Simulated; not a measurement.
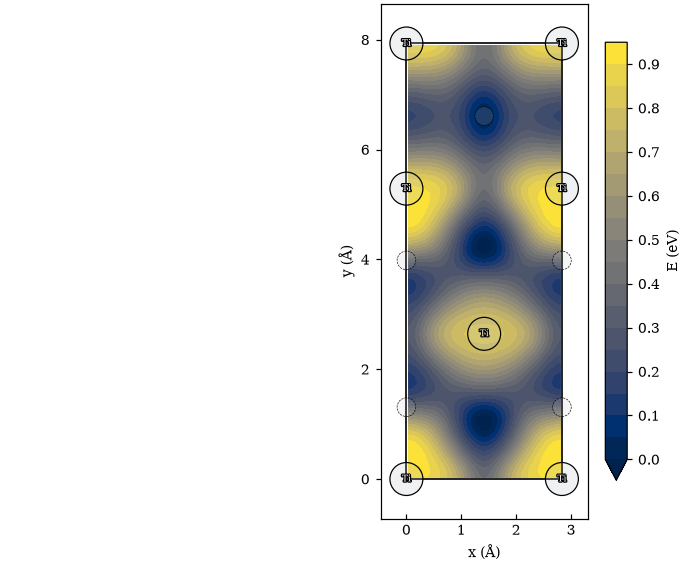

Energy landscape of Cl on a Ti(110) slab cut from the P6/mmm phase, its upper half relaxed before the scan (9 atoms of substrate and one adsorbate in a 1 × 1 cell). Cl is moved over the surface cell; relaxed at each place: the height of the adsorbate's atoms; substrate rigid; the origin of the map has the adsorbate above Ti8. Places are given modulo a cell vector. The map is drawn in real space over the plane of the surface. The grid has 6 × 6 points; 16 points were computed and 20 follow by symmetry. Energies are in eV, from the lowest grid point. With one adsorbate in each 1 × 1 cell, its nearest image is 2.8 Å away, so neighbouring adsorbates interact. These are results of an electronic-structure code, DFT PBE, scalar-relativistic, plane waves, PAW, not measurements. Settings: cutoff 420 eV, k-mesh 9×4×1, gaussian smearing 0.1 eV, no spin polarisation.

Drawn: filled contours, labelled circles for the atoms of the top layer and small ones for the second layer, the outline of one cell of the plane. Between grid points the surface is interpolated. 

Describe this landscape.

The lowest grid point is at a fourfold hollow over a second-layer Ti atom, (3/6, 5/6) of the cell vectors. Higher local minima lie near (3/6, 1/6) of the cell vectors [nearest 1 Ti at 2.31 Å] (0.07 eV above the lowest at that grid point); a bridge site between two Ti atoms, (0/6, 5/6) of the cell vectors (0.19 eV above the lowest at that grid point); a bridge site between two Ti atoms, (0/6, 2/6) of the cell vectors (0.30 eV above the lowest at that grid point). The highest grid point, the top site over a surface Ti atom, (0/6, 0/6) of the cell vectors, lies 0.91 eV above the lowest. On the interpolated surface the easiest way out of the lowest well to the well at a bridge site between two Ti atoms, (0/6, 5/6) of the cell vectors passes a barrier of about 0.26 eV. At the lowest point the adsorbate has 4 Ti at 2.58 Å as nearest neighbours, at the highest 1 Ti at 2.23 Å. Its relaxed height above the top atom is 1.70 Å at the lowest and 2.23 Å at the highest point.

Time for the 16 points that were run: 15 min on 4 threads of Arm Neoverse V1, on a shared host.

PAW datasets: the set soft_1.
